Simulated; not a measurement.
**HfS$_{2}$: geometry relaxation (part 2 of 2)**

Continued. System: HfS$_{2}$ (slab, 3 atoms in the cell). Method: DFT PBE+D3(BJ), scalar-relativistic, plane waves, PAW, no spin polarisation; cutoff 420 eV, 12×12×1 k-mesh, Gaussian smearing of 0.02 eV. The structure derives from a Materials Project entry. It belongs to a series of runs on one base structure; here: one layer taken out of the bulk.

Geometry of the input (Å; fractional positions):
```
3.6059  0.0000  0.0000
-1.8029  3.1228  0.0000
0.0000  0.0000  31.8256
S  0.6667  0.3333  0.4542
Hf 0.0000  0.0000  0.5000
S  0.3333  0.6667  0.5458
```

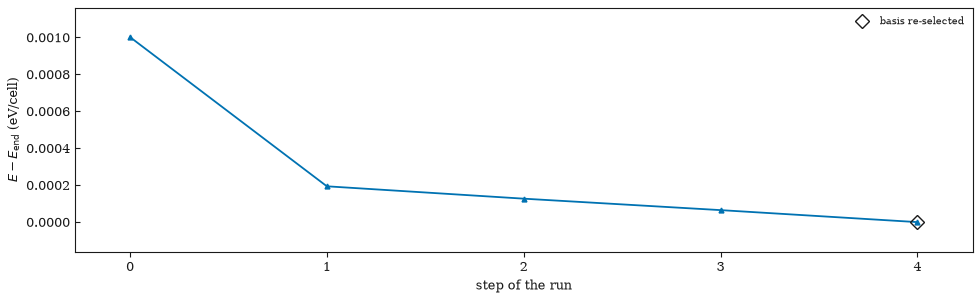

**Figure 1.** Progress of the relaxation, step by step (the first geometry is step 0 here and step 1 in the log). The atoms keep their places relative to the cell (all moves are under 0.005 Å). Distances before and after: Hf2–S3 2.541 → 2.546 Å. After 3 geometry steps the energy has fallen by 0.9 meV per cell of the calculation. The largest force component goes from 0.056 to 0.00028 eV/Å. A last SCF at the same geometry on a re-selected plane-wave basis shifts the energy by −0.1 meV per cell of the calculation. (Atoms are counted from 1 in the order of the input.)

```
basis re-selected at this cell: Δ(F+E_penalty+E_count) = -6.508e-5 eV, ΔP = +0.000 N/m vs the last step (what re-selecting the basis moved, of the pressure what is left beyond the Pulay correction that the steps carried, after the strain that the cell walked since its last selection, with what the two solves' SCF thresholds leave and, on support functions, any second-order correction that the steps lacked; it is no measure of the basis error at this ecutwfc). This SCF's stress stands 3.79e-3 N/m from its target on what of the cell is left free (relax.cell.stress_2d_tol is 2.00e-2 N/m) and its largest allowed force component is 2.81e-4 eV/Å (relax.f_tol is 5.00e-3 eV/Å): within both
SCF converged after 8 iterations
Free energy (F): -17530.884586 eV
Harris-Foulkes:  -17530.884586 eV  (|F-HF|=5.46e-11)
Internal energy: -17530.884586 eV  (E = F + TS)
E sigma→0 (E₀):  -17530.884586 eV
Fermi energy:    -5.731758 eV
--- Per-component energies (eV) ---
  E_band       = -789.531234
  E_kinetic    = 634.094837
  E_local      = -85372.946961  (includes V_loc(G=0)·N_el)
  E_nonlocal   = -1186.863042
  E_hartree    = 42080.792270
  E_xc         = -493.945856
  E_vxc        = -440.552053  (∫ρ·V_xc dr)
  E_paw        = -8127.414985  (= ΣΔE_a)
  E_vpaw       = 1415.151315  (= ΣTr[D̂ρ^β])
  E_aug_tail   = 0.000002  (compensation charges beyond the density's cutoff)
  E_ewald      = 34936.084389
  E_disp       = -0.685240  (pairwise vdW)
  E_smearing   = -0.000000  (= −TS)
  E_closure    = 0.000000  (closes the sum)
  Σ components = -17530.884586   (vs F -17530.884586, Δ=0.00e0)
--- Forces (eV/Å), atoms counted from 1 ---
  atom   1  S      0.00000000     0.00000000    -0.00028057
  atom   2  Hf     0.00000000     0.00000000     0.00000000
  atom   3  S     -0.00000000    -0.00000000     0.00028057
  max |Σ_I F_I| component: 9.25e-18 eV/Å
--- 2D stress c σ (N/m, compression-positive) ---
       -0.003785      -0.000000       0.000000
        0.000000      -0.003785       0.000000
        0.000000       0.000000      -0.000000
  P = ½ c Tr σ = -0.0038 N/m
--- Band table (eV; the first three rows and the last of 19) ---
  k-point 0: bands = ["-68.2583", "-36.9413", "-36.8298", "-36.8298", "-19.2206", "-18.4083", "-18.2173", "-18.1967", "-18.1967", "-18.1884", "-18.1884", "-18.1771", "-17.6142", "-10.4645", "-8.9555", "-8.9555", "-7.2645", "-6.3365", "-6.3365", "-4.2794", "-4.2794", "-3.5752", "-1.0287"]
  k-point 1: bands = ["-68.2579", "-36.9386", "-36.8435", "-36.8329", "-19.1434", "-18.4010", "-18.2166", "-18.1958", "-18.1928", "-18.1890", "-18.1886", "-18.1787", "-17.6253", "-10.3735", "-9.1403", "-8.9132", "-7.0920", "-6.8524", "-6.5395", "-4.2558", "-4.0250", "-3.4174", "-1.1013"]
  k-point 2: bands = ["-68.2566", "-36.9315", "-36.8805", "-36.8412", "-18.9311", "-18.3797", "-18.2146", "-18.1932", "-18.1920", "-18.1893", "-18.1828", "-18.1751", "-17.6563", "-10.1293", "-9.4648", "-8.8102", "-7.8614", "-6.9241", "-6.8613", "-4.4231", "-3.5029", "-3.0511", "-1.4554"]
  k-point 18: bands = ["-68.2507", "-36.9680", "-36.9680", "-36.8967", "-18.2896", "-18.2896", "-18.2050", "-18.2037", "-18.1965", "-18.1965", "-18.1809", "-17.6431", "-17.6431", "-10.0935", "-9.8012", "-9.8012", "-8.2388", "-8.2388", "-8.1573", "-3.5148", "-2.7234", "-2.7234", "-0.3983"]
--- Relaxed structure (4 steps of the walk, 4 accepted, 1 SCFs on fresh bases) ---
  F+E_penalty+E_count = -17530.88458643 eV   max|allowed force component| = 2.806e-4 eV/Å   (the final SCF, on the basis selected at the relaxed cell)
  cell:  # Å, volume = 360.7609 Å³
    - [3.6178935332556508, 2.896382189250604e-11, 5.95266479544275e-127]
    - [-1.8089467666529089, 3.1331877079723527, 5.548703835950022e-128]
    - [5.2538714602076784e-126, 3.598819309775593e-126, 31.8256453048]
  atoms:
    - { symbol: S, position: [0.6666666666666666, 0.33333333333333337, 0.45426418487140197] }
    - { symbol: Hf, position: [7.849348682147896e-35, -6.852643552047856e-35, 0.5] }
    - { symbol: S, position: [0.33333333333333337, 0.6666666666666667, 0.5457358151285981] }
```

**Trajectory as extended XYZ (Å, eV, eV/Å), 5 frames, from step=1 to step=5**
```
3
Lattice="3.6059 0.0000 0.0000 -1.8029 3.1228 0.0000 0.0000 0.0000 31.8256" Properties=species:S:1:pos:R:3:forces:R:3 step=1 energy=-17530.88358
S     1.8029    1.0409   14.4564    0.0000   0.0000  -0.0560
Hf    0.0000    0.0000   15.9128    0.0000   0.0000   0.0000
S     0.0000    2.0818   17.3692    0.0000   0.0000   0.0560
3
Lattice="3.6164 0.0000 0.0000 -1.8082 3.1319 0.0000 0.0000 0.0000 31.8256" Properties=species:S:1:pos:R:3:forces:R:3 step=2 energy=-17530.88439
S     1.8082    1.0440   14.4533    0.0000   0.0000   0.0394
Hf    0.0000    0.0000   15.9128    0.0000   0.0000   0.0000
S     0.0000    2.0879   17.3723    0.0000   0.0000  -0.0394
3
Lattice="3.6201 0.0000 0.0000 -1.8100 3.1351 0.0000 0.0000 0.0000 31.8256" Properties=species:S:1:pos:R:3:forces:R:3 step=3 energy=-17530.88446
S     1.8100    1.0450   14.4596    0.0000   0.0000  -0.0164
Hf    0.0000    0.0000   15.9128    0.0000   0.0000   0.0000
S     0.0000    2.0900   17.3661    0.0000   0.0000   0.0164
3
Lattice="3.6179 0.0000 0.0000 -1.8089 3.1332 0.0000 0.0000 0.0000 31.8256" Properties=species:S:1:pos:R:3:forces:R:3 step=4 energy=-17530.88452
S     1.8089    1.0444   14.4573    0.0000   0.0000  -0.0003
Hf    0.0000    0.0000   15.9128    0.0000   0.0000   0.0000
S     0.0000    2.0888   17.3684    0.0000   0.0000   0.0003
3
Lattice="3.6179 0.0000 0.0000 -1.8089 3.1332 0.0000 0.0000 0.0000 31.8256" Properties=species:S:1:pos:R:3:forces:R:3 step=5 energy=-17530.88459
S     1.8089    1.0444   14.4573    0.0000   0.0000  -0.0003
Hf    0.0000    0.0000   15.9128    0.0000   0.0000   0.0000
S     0.0000    2.0888   17.3684    0.0000   0.0000   0.0003
```

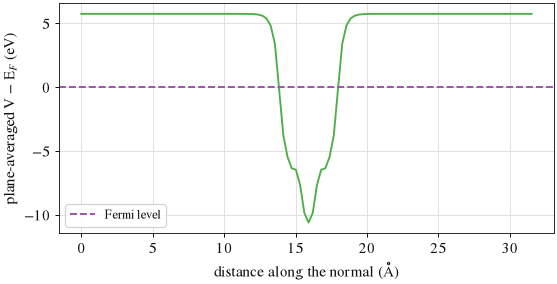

**Figure 2.** Plane average of the electrostatic potential energy of an electron across the cell, from the Fermi level. The vacuum level lies 5.73 eV above the Fermi level.

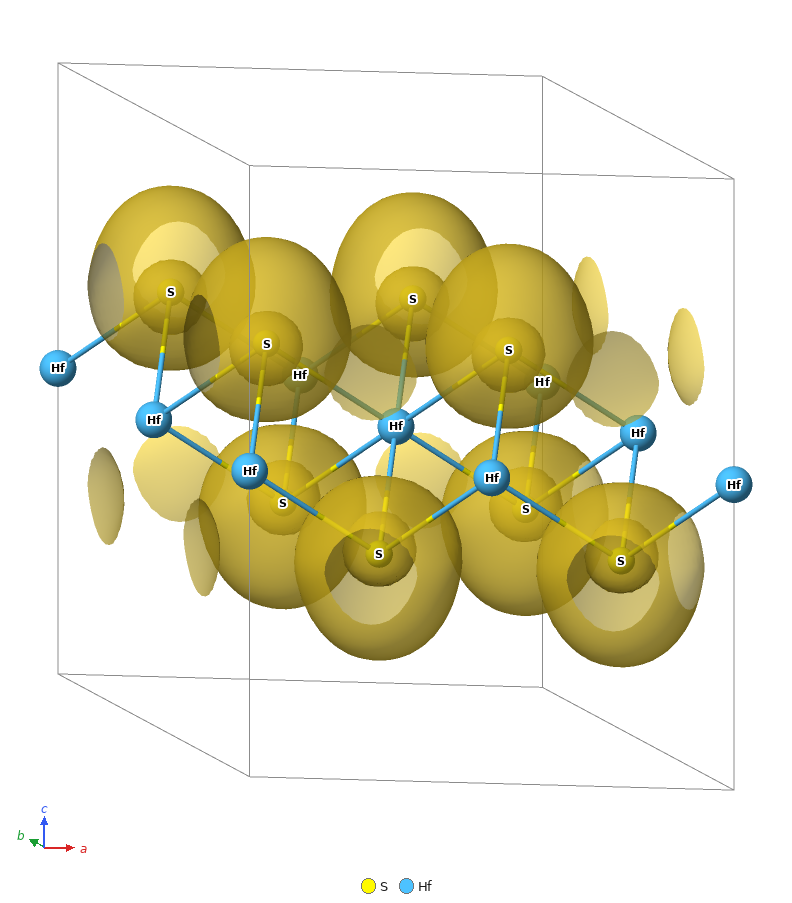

**Figure 3.** Isosurface of the electron localisation function at 0.7 (yellow), seen slightly off an axis. Only the valence region is drawn (cores and ρ < 0.01 e/Å³ removed). Sticks mark near contacts. Profiles from the grid: Hf–S (2.55 Å): the ELF is about 0.40 at the midpoint. The plotted fields are those of the smooth pseudo-waves, so they aren't physical inside the PAW spheres.

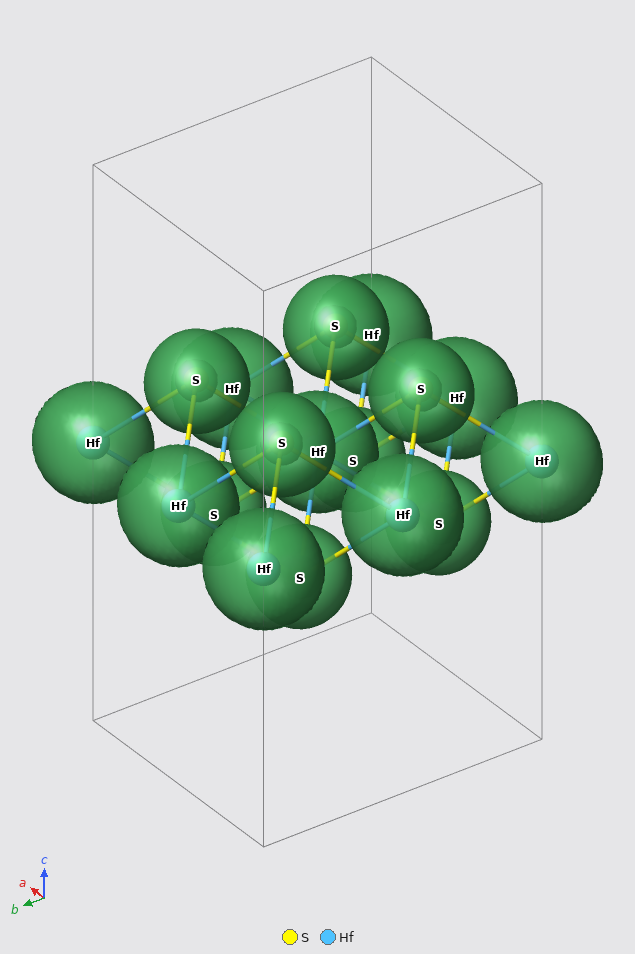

**Figure 4.** Isosurface of the valence electron density at 0.8 e/Å³ (green), seen at an oblique angle. Sticks mark near contacts. At this value the density breaks into separate islands; it holds about 70 % of the electrons treated as valence (semicore included). It is pinched off along the Hf–S (2.55 Å) contacts. On the grid the lowest density along these lines, outside the cores, is 0.46 e/Å³ (Hf–S, 2.55 Å).

Timing: a run of the PBE+D3(BJ) cell relaxation behind this (3 atoms in its input) took 2.6 min on one thread of Intel Xeon at 2.5 GHz (Skylake/Cascade Lake), with a peak memory of 0.6 GiB. The command was `dft run input.yaml --threads 1 --pin off --max-ram 2560MiB --backend cpu --events-out ev --progress --plain --runs-dir out`. The host was shared, and the program was a development build.
